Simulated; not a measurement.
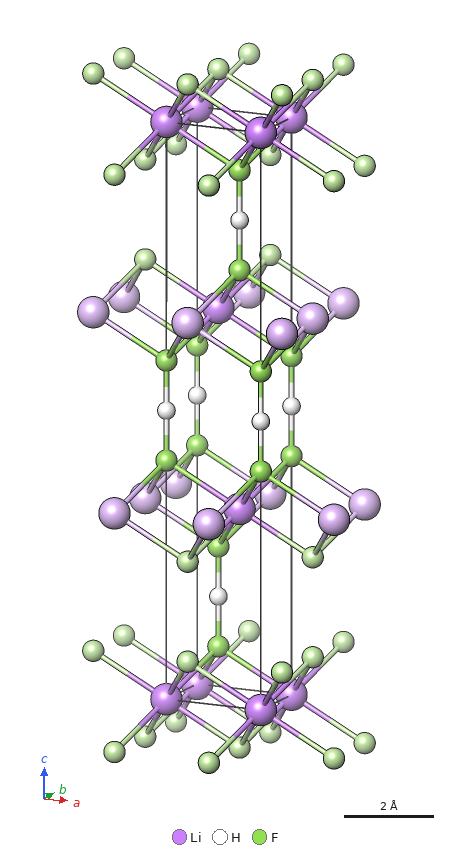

The image is a ball-and-stick drawing of a crystal, viewed slightly off an axis. The edges of the conventional unit cell are marked. Periodic images bonded to atoms of the box are shown as well, in fainter colours.

LiHF$_{2}$, delafossite (3R) type, space group R-3m (No. 166), a = 2.935 Å, b = 2.935 Å, c = 13.093 Å, α = 90.00°, β = 90.00°, γ = 120.00°. The initial geometry was a structure listed in the Materials Project. Earlier steps of the study may have refined or changed the cell and positions. A calculation with the program used it as input.

This one geometry was computed with an electronic-structure code (DFT, plane waves, PAW) at six levels of theory: dielectric-dependent PBE0 (fraction 1/eps_inf of PBE), PBE, PBE0, Hartree-Fock, LDA and r2SCAN.

Q: Which level gives the highest pressure at this volume, and what does that say about its equilibrium volume?

A: Highest: PBE (4.8 GPa), which points to the largest equilibrium volume. Lowest, with the smallest volume: dielectric-dependent PBE0 (fraction 1/eps_inf of PBE) (-1.8 GPa) and LDA (-1.9 GPa). Levels within 0.5 GPa of each other can't be told apart.

Q: How does the band gap change with the level of theory?

A: LDA: a gap of 8.09 eV, indirect; PBE: a gap of 8.46 eV, indirect; r2SCAN: a gap of 9.24 eV, indirect; PBE0: a gap of 11.54 eV, indirect; dielectric-dependent PBE0 (fraction 1/eps_inf of PBE): a gap of 14.72 eV, direct; Hartree-Fock: a gap of 20.42 eV, direct.

Q: Collect the results in a table.

A:
| level | cutoff (eV) | k-mesh of the run's cell | gap (eV) | pressure (GPa) |
| --- | --- | --- | --- | --- |
| dielectric-dependent PBE0 (fraction 1/eps_inf of PBE) | 420 | 8×8×8 | 14.72 | -1.8 |
| PBE | 420 | 10×10×10 | 8.46 | 4.8 |
| PBE0 | 420 | 8×8×8 | 11.54 | 1.5 |
| Hartree-Fock | 420 | 8×8×8 | 20.42 | -0.7 |
| LDA | 420 | 10×10×10 | 8.09 | -1.9 |
| r2SCAN | 500 | 10×10×10 | 9.24 | 0.8 |

Gaps are taken on the k-mesh or band path of each run.

Time and hardware: 6 timed runs behind this (inputs of 4 atoms) took 3.7 s to 4 min of wall time each (median 1.8 min), on 2 threads of Arm Neoverse N1. Among them: LDA single point, 3.7 s; PBE band structure, 3.8 s; r2SCAN single point, 7.3 s; PBE0 single point, 3.5 min. Launch command: `dft run input.yaml --threads 2 --pin off --max-ram 2211MiB --backend cpu --events-out ev --progress --plain --runs-dir out`. Each time covers all that its run computed. The hosts were shared, so the times are rough. The program was a development build.
